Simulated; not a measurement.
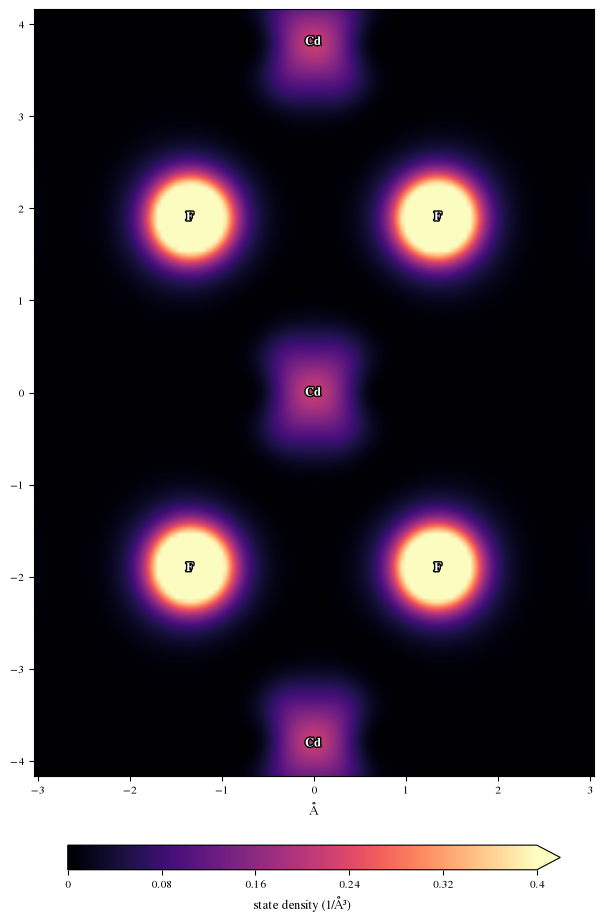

CdF2. Density of the Kohn–Sham states from −0.6 to 0.0 eV about the valence-band maximum (the top of the valence band), scaled to one electron a cell: a map on the (101) plane of the conventional cell.

Space group Fm-3m.

Computed with DFT r2SCAN, scalar-relativistic, plane waves, PAW.

In a PAW calculation such maps are meaningful between the atoms, not at the nuclei.

> Describe these states.

Projected on a minimal set of atomic orbitals (Löwdin), they are F 2p (85 %) and Cd 4d (15 %). In space (atomic cells sized by Bader volumes) the density divides as F about 85 % and Cd about 15 %. It nearly vanishes midway along the shortest Cd–F contact. Little of the density lies between the atoms' surroundings.

Cost: of two timed runs behind this (inputs of 3 atoms), the shorter took 7.6 s of wall time and the longer 37 s, on one thread of Arm Neoverse N1. The hosts were shared with other jobs. The program was a development build.
